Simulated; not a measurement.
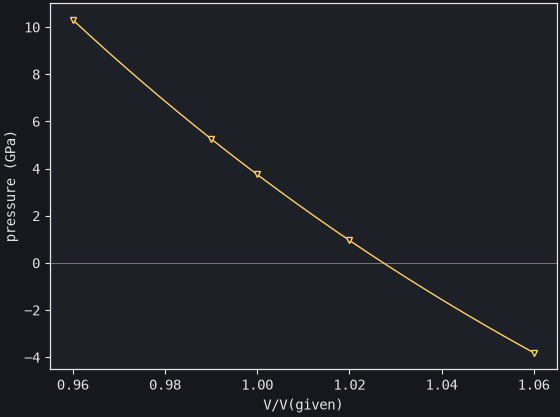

Plotted: pressure against V/V(given).

Computed with an electronic-structure code: periodic Kohn-Sham DFT of a crystal at fixed atoms, scaled to the stated factor times the given cell; pressure positive in compression, energy less spherical unpolarised free atoms. Level: PBE.

### For which of these solids was it computed?
A. AgCl, Pm-3m (No. 221), 20.2 Å³/atom
B. WSe₂, P6_3/mmc (No. 194), 20.3 Å³/atom
C. NbC, Fm-3m (No. 225), 10.6 Å³/atom

B, WSe₂: pressure from −3.8 GPa to 10.3 GPa. The others give: AgCl, pressure from −2.441 GPa to 3.287 GPa; NbC, pressure from −0.2 GPa to 46.0 GPa.

For WSe₂, limits of the calculation: field gradient without spin-orbit coupling on heavy atoms; no spin-orbit coupling on heavy atoms; the atomic fractions, and in a volume scan the shape, are frozen while scaling, which makes layered, chain and framework solids too stiff.

Cost: 23 timed runs behind this (inputs of 2 to 6 atoms) needed 4.5 to 63 s of wall time each (median 5.9 s), on 1 to 2 threads of various Arm Neoverse and Intel Xeon processors. The hosts were shared, and the program was a development build.
